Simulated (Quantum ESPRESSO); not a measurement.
**AlRu: geometry relaxation (part 2 of 2)**

AlRu (Pm-3m, 2 atoms in the cell); Kohn-Sham DFT of a periodic cell, PBEsol, GBRV 1.5 PBEsol, no spin polarisation (Quantum ESPRESSO 7.5); cutoff 612.26 eV, 9×9×9 k-mesh, fermi-dirac of 0.05 eV. The structure derives from an entry of the Crystallography Open Database.

Geometry of the input (Å; fractional positions):
```
2.9916  0.0000  0.0000
0.0000  2.9916  0.0000
0.0000  0.0000  2.9916
Ru 0.5000  0.5000  0.5000
Al 0.0000  0.0000  0.0000
```

What the program printed, continued
```
          k = 0.0000 0.0000 0.2222 (   920 PWs)   bands (ev):

   -55.6881 -25.7460 -25.6507 -25.6507   7.2933  12.6264  12.7941  15.3707
    15.3707  16.3557  19.4793  23.7176  23.7176  25.4439  28.6708  32.9516

          k = 0.0000 0.0000 0.3333 (   912 PWs)   bands (ev):

   -55.6828 -25.8167 -25.6445 -25.6445   8.3499  12.1998  13.0630  14.8161
    14.8161  16.4396  18.5260  24.3257  25.1782  25.1782  29.0800  30.9271

          k = 0.0000 0.0000 0.4444 (   912 PWs)   bands (ev):

   -55.6793 -25.8625 -25.6404 -25.6404   9.6574  11.1072  13.2550  14.5012
    14.5012  16.4956  18.3457  23.6529  26.6831  26.6831  29.1368  29.1371

          k = 0.0000 0.1111 0.1111 (   921 PWs)   bands (ev):

   -55.6910 -25.6819 -25.6801 -25.6540   6.8428  12.6456  12.6695  15.6598
    15.9304  16.0835  21.3246  21.6912  23.0269  26.7212  28.2484  32.2069

          k = 0.0000 0.1111 0.2222 (   921 PWs)   bands (ev):

   -55.6863 -25.7435 -25.6752 -25.6486   7.5104  12.7133  12.8862  15.0584
    15.4013  16.1111  19.7838  22.5146  24.1415  25.9364  29.3681  32.0284

          k = 0.0000 0.1111 0.3333 (   910 PWs)   bands (ev):

   -55.6810 -25.8138 -25.6686 -25.6423   8.5396  12.2559  13.1627  14.6559
    14.8602  16.2024  18.6790  23.4963  25.2025  25.5746  29.8044  30.2944

          k = 0.0000 0.1111 0.4444 (   911 PWs)   bands (ev):

   -55.6775 -25.8594 -25.6644 -25.6383   9.8145  11.1580  13.3799  14.4644
    14.5499  16.2651  18.3472  23.7008  25.6445  27.1223  28.0172  29.0048

          k = 0.0000 0.2222 0.2222 (   915 PWs)   bands (ev):

   -55.6817 -25.7392 -25.7348 -25.6432   8.1271  12.7484  13.1671  14.5376
    15.3918  15.6673  19.9094  21.4212  25.1779  25.8274  30.4974  30.8582

          k = 0.0000 0.2222 0.3333 (   914 PWs)   bands (ev):

   -55.6764 -25.8066 -25.7295 -25.6370   9.0455  12.3013  13.4761  14.4227
    14.9726  15.6762  18.8913  22.0947  25.1294  26.4222  28.8380  30.6401

          k = 0.0000 0.2222 0.4444 (   916 PWs)   bands (ev):

   -55.6729 -25.8516 -25.7248 -25.6330  10.0798  11.4448  13.7307  14.4451
    14.6774  15.7462  18.3016  23.1582  24.2745  27.5242  27.5273  29.4740

          k = 0.0000 0.3333 0.3333 (   916 PWs)   bands (ev):

   -55.6711 -25.8000 -25.7966 -25.6309   9.6754  12.2124  13.8971  14.4302
    15.0488  15.2243  18.6148  21.5463  24.3470  26.9869  28.5456  30.8401

          k = 0.0000 0.3333 0.4444 (   926 PWs)   bands (ev):

   -55.6677 -25.8428 -25.7929 -25.6269  10.1230  12.1237  14.2030  14.5358
    14.8299  15.2384  18.0857  22.0470  23.2378  27.0653  28.3160  31.3149

          k = 0.0000 0.4444 0.4444 (   918 PWs)   bands (ev):

   -55.6643 -25.8373 -25.8367 -25.6230  10.0613  12.7733  14.5692  14.6530
    14.9254  14.9504  17.7340  21.5162  22.4818  26.6752  29.5582  30.6422

          k = 0.1111 0.1111 0.1111 (   919 PWs)   bands (ev):

   -55.6891 -25.6806 -25.6778 -25.6778   7.0696  12.7451  12.7451  15.5743
    15.7676  15.7676  21.7635  21.7635  22.1899  27.8284  27.8284  32.6936

          k = 0.1111 0.1111 0.2222 (   921 PWs)   bands (ev):

   -55.6845 -25.7410 -25.6738 -25.6721   7.7219  12.8365  12.9512  15.0920
    15.1065  15.8284  20.1270  22.7360  22.9722  26.9391  29.4417  31.4781

          k = 0.1111 0.1111 0.3333 (   914 PWs)   bands (ev):

   -55.6792 -25.8110 -25.6672 -25.6657   8.7217  12.3506  13.2295  14.4738
    14.9360  15.9380  18.8863  23.5956  24.0921  26.3647  29.0381  30.8025

          k = 0.1111 0.1111 0.4444 (   913 PWs)   bands (ev):

   -55.6757 -25.8564 -25.6629 -25.6614   9.9492  11.2606  13.4921  14.0427
    14.9990  16.0126  18.3850  23.8175  25.4355  26.6179  27.1068  29.9122

          k = 0.1111 0.2222 0.2222 (   916 PWs)   bands (ev):

   -55.6799 -25.7367 -25.7323 -25.6673   8.3205  12.9203  13.1846  14.6012
    15.1174  15.3550  20.3857  21.6081  23.6528  27.1680  30.1543  30.2750

          k = 0.1111 0.2222 0.3333 (   914 PWs)   bands (ev):

   -55.6746 -25.8038 -25.7271 -25.6608   9.2047  12.4713  13.4073  14.3049
    15.0581  15.4151  19.2327  22.2935  24.4527  26.2258  28.7449  30.6317

          k = 0.1111 0.2222 0.4444 (   918 PWs)   bands (ev):

   -55.6712 -25.8487 -25.7224 -25.6566  10.1762  11.6330  13.5889  13.9767
    15.4167  15.5067  18.4247  23.3335  24.5890  25.4572  27.8586  29.8130

          k = 0.1111 0.3333 0.3333 (   916 PWs)   bands (ev):

   -55.6694 -25.7972 -25.7939 -25.6545   9.8037  12.3883  13.5692  14.2912
    15.1916  15.3057  19.0365  21.6104  24.5913  25.2529  29.4631  30.5293

          k = 0.1111 0.3333 0.4444 (   925 PWs)   bands (ev):

   -55.6660 -25.8399 -25.7902 -25.6503  10.2317  12.2918  13.5504  14.1568
    15.3544  15.7744  18.2983  22.1302  23.2493  25.5680  29.0738  29.5332

          k = 0.1111 0.4444 0.4444 (   925 PWs)   bands (ev):

   -55.6626 -25.8345 -25.8339 -25.6462  10.1861  12.9501  13.5785  13.8488
    15.9662  15.9849  17.8664  21.5357  22.2096  25.7747  29.2910  29.5882

          k = 0.2222 0.2222 0.2222 (   922 PWs)   bands (ev):

   -55.6753 -25.7322 -25.7262 -25.7262   8.8582  13.1916  13.1916  14.6957
    14.7970  14.7970  21.4569  21.4569  22.3984  28.4340  28.7453  28.7453

          k = 0.2222 0.2222 0.3333 (   920 PWs)   bands (ev):

   -55.6700 -25.7968 -25.7227 -25.7191   9.6218  12.7853  13.0946  14.4503
    14.8912  15.2827  19.9210  22.6988  22.7778  26.7972  27.0796  29.7985

          k = 0.2222 0.2222 0.4444 (   927 PWs)   bands (ev):

   -55.6666 -25.8412 -25.7180 -25.7145  10.3798  12.0771  12.9595  14.3588
    15.0495  16.1750  18.6713  23.2452  23.8898  25.6314  25.6701  29.8831

          k = 0.2222 0.3333 0.3333 (   928 PWs)   bands (ev):

   -55.6648 -25.7903 -25.7872 -25.7139  10.1371  12.5758  12.9298  14.4892
    15.4462  15.4469  20.0555  21.5908  23.1766  25.2748  27.5942  28.4559

          k = 0.2222 0.3333 0.4444 (   931 PWs)   bands (ev):

   -55.6615 -25.8327 -25.7835 -25.7093  10.5169  12.3861  12.6666  14.4767
    15.5605  16.7253  18.8347  21.8171  23.2051  24.6082  26.8036  28.5917

          k = 0.2222 0.4444 0.4444 (   930 PWs)   bands (ev):

   -55.6581 -25.8273 -25.8268 -25.7048  10.5300  12.4880  12.6044  14.3821
    16.8181  17.1542  18.4539  21.0531  21.7963  24.8936  27.5785  27.7973

          k = 0.3333 0.3333 0.3333 (   931 PWs)   bands (ev):

   -55.6597 -25.7838 -25.7795 -25.7795  10.5438  12.3652  12.3652  15.5751
    15.5751  15.7839  21.1833  21.3415  21.3415  25.8639  26.5080  26.5080

          k = 0.3333 0.3333 0.4444 (   940 PWs)   bands (ev):

   -55.6563 -25.8244 -25.7772 -25.7745  10.8389  12.0498  12.1373  15.6542
    15.8372  17.4293  19.4689  20.7330  22.6646  24.8595  25.3950  27.0921

          k = 0.3333 0.4444 0.4444 (   925 PWs)   bands (ev):

   -55.6530 -25.8192 -25.8187 -25.7708  10.9836  11.8559  11.9029  15.8356
    17.1501  18.1861  19.5492  19.8426  21.5620  24.6475  25.9795  26.0682

          k = 0.4444 0.4444 0.4444 (   934 PWs)   bands (ev):

   -55.6496 -25.8141 -25.8135 -25.8135  11.3094  11.5368  11.5368  17.2544
    17.2544  18.9387  19.2162  20.5515  20.5515  24.8006  24.8006  25.1504

     the Fermi energy is    16.0064 ev

!    total energy              =    -201.00239667 Ry
     estimated scf accuracy    <          5.4E-13 Ry
     smearing contrib. (-TS)   =      -0.00109955 Ry
     internal energy E=F+TS    =    -201.00129711 Ry

     The total energy is F=E-TS. E is the sum of the following terms:
     one-electron contribution =     -69.34670673 Ry
     hartree contribution      =      45.17266050 Ry
     xc contribution           =     -30.21040765 Ry
     ewald contribution        =    -146.61684323 Ry

     convergence has been achieved in  12 iterations

     negative rho (up, down):  6.988E-02 0.000E+00

     Forces acting on atoms (cartesian axes, Ry/au):

     atom    1 type  1   force =     0.00000000    0.00000000    0.00000000
     atom    2 type  2   force =     0.00000000    0.00000000    0.00000000

     Total force =     0.000000     Total SCF correction =     0.000000

     Computing stress (Cartesian axis) and pressure

     negative rho (up, down):  6.988E-02 0.000E+00
          total   stress  (Ry/bohr**3)                   (kbar)     P=      -34.51
  -0.00023460   0.00000000   0.00000000          -34.51        0.00        0.00
   0.00000000  -0.00023460   0.00000000            0.00      -34.51        0.00
   0.00000000   0.00000000  -0.00023460            0.00        0.00      -34.51

     BFGS Geometry Optimization
     Energy error            =      0.0E+00 Ry
     Gradient error          =      0.0E+00 Ry/Bohr

     bfgs converged in   1 scf cycles and   0 bfgs steps
     (criteria: energy <  1.0E-05 Ry, force <  4.0E-04 Ry/Bohr)

     End of BFGS Geometry Optimization

     Final energy             =    -201.0023966664 Ry
Begin final coordinates

ATOMIC_POSITIONS (bohr)
Ru               2.8266523372        2.8266523372        2.8266523372
Al               0.0000000000        0.0000000000        0.0000000000
End final coordinates

=------------------------------------------------------------------------------=
   JOB DONE.
=------------------------------------------------------------------------------=
```

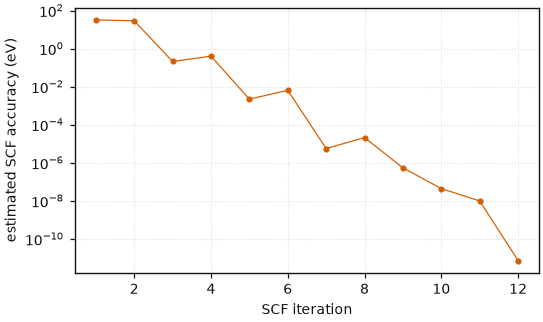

Fig. 1: Convergence of the self-consistent field: estimated SCF accuracy against the iteration. The field takes 12 iterations in all.

Summary

```json
{"quantity": "outcome", "value": "converged"}
{"quantity": "space group (tolerance 0.01 Å)", "value": "Pm-3m (221)"}
{"quantity": "electrons treated", "value": "19"}
{"quantity": "free energy", "value": "−2734.7769 eV"}
{"quantity": "Fermi energy", "value": "16.006 eV"}
{"quantity": "gap on the k-point mesh", "value": "none (metallic)"}
{"quantity": "pressure", "value": "−3.45 GPa"}
{"quantity": "final volume", "value": "26.77 Å³"}
{"quantity": "largest force (length of the vector)", "value": "under 0.001 eV/Å"}
{"quantity": "hardware", "value": "2 threads of Arm Neoverse V2, 24 GiB of memory available, shared host"}
{"quantity": "wall time", "value": "4.8 s (CPU time 9.6 s)"}
{"quantity": "peak memory", "value": "0.16 GiB"}
```

Remarks

Notes on the run: negative rho.
